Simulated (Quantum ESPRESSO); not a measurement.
System: TiMo (space group Cmmm).

How it was computed, with Quantum ESPRESSO 7.5: plane-wave DFT, no spin polarisation; energies at scaled volumes of the given cell, shape and fractions fixed, counted from the fit's minimum, third-order Birch-Murnaghan fit. All runs: no spin polarisation.

- occupations: Fermi–Dirac
- smearing width: 0.05 eV

Settings that differ: r2SCAN: density cutoff 3810 eV, wave cutoff 952 eV, k mesh 8×8×5, potentials SG15-PBE-1.2; PBEsol: density cutoff 4900 eV, wave cutoff 612 eV, k mesh 10×10×6, potentials GBRV-1.5-PBEsol.

Describe the result: the pressure against volume, with one curve for each functional. The cases: r2SCAN; PBEsol.

The fitted equilibrium volumes, smallest first, are PBEsol 15.384, r2SCAN 15.786 Å³/atom. The fitted bulk moduli, smallest first, are r2SCAN 184.5, PBEsol 188.1 GPa. For r2SCAN, the pressure falls from 9.88 GPa at volume 15.03 Å³/atom to −11.54 GPa at 16.95 Å³/atom, and changes sign near 15.79 Å³/atom. For PBEsol, the pressure falls from 4.33 GPa at volume 15.03 Å³/atom to −15.37 GPa at 16.95 Å³/atom, and changes sign near 15.36 Å³/atom.

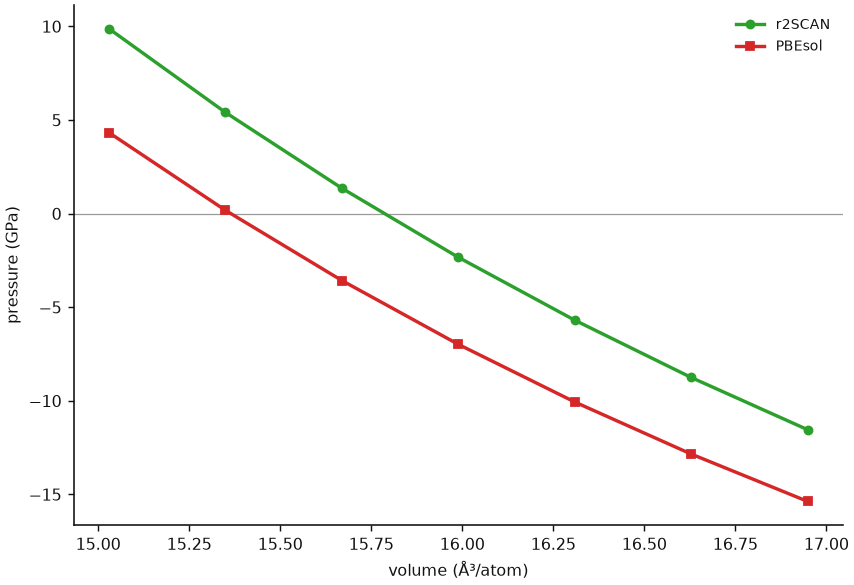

Note: potentials made for another functional (r2SCAN); shape and atomic fractions are frozen while scaling, which makes layered, chain and framework solids too stiff.

Wall-clock times with 2 atoms in the input: PBEsol single point (7 runs), 23 to 32 s each; r2SCAN single point (7 runs), 2.3 to 2.7 min each; PBEsol equation of state, 3.2 min; r2SCAN equation of state, 17 min. They ran on 2 MPI ranks of Arm Neoverse V2. Launch command: `OMP_NUM_THREADS=1 mpirun -n 2 pw.x -nk 2 -in pw.in > pw.out`. This isn't a like-for-like benchmark. The hosts were shared, so the times are rough.
